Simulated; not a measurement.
Cell and atoms:

```
N W
1.0
     2.92533    0.00000    0.00000
    -1.46266    2.53341    0.00000
     0.00000    0.00000    3.91258
N W
2 1
Direct
  0.00000 0.00000 0.81825
  0.00000 0.00000 0.18175
  0.66667 0.33333 0.50000
```

Q: What does this file describe?

A: Formula: WN2. It is primitive hexagonal, space group P-6m2 (No. 187). With Z = 1, the cell contains 1 W, 2 N.

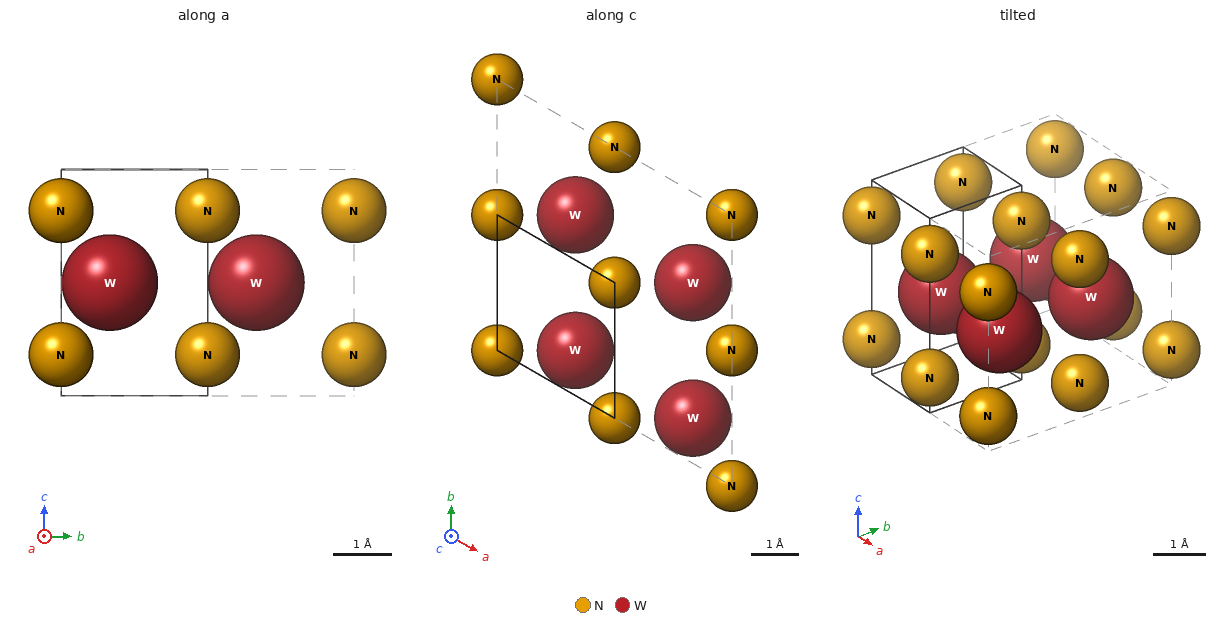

Drawn in the spheres-only manner and seen along the a axis, along the c axis and slightly off an axis. The structure is repeated 2×2×1 times; solid lines mark one conventional unit cell. Colours: tungsten red, nitrogen orange.

The model was built from a structure listed in the Materials Project. The structure drawn was relaxed with the program, DFT PBE, scalar-relativistic, plane waves, PAW.

The PBE cell relaxation behind this (3 atoms in its input) took 23 s on 4 threads of AMD EPYC 7R43 (Zen 3), with a peak memory of 0.47 GiB. The host was shared, so the time is rough. The program was a development build.
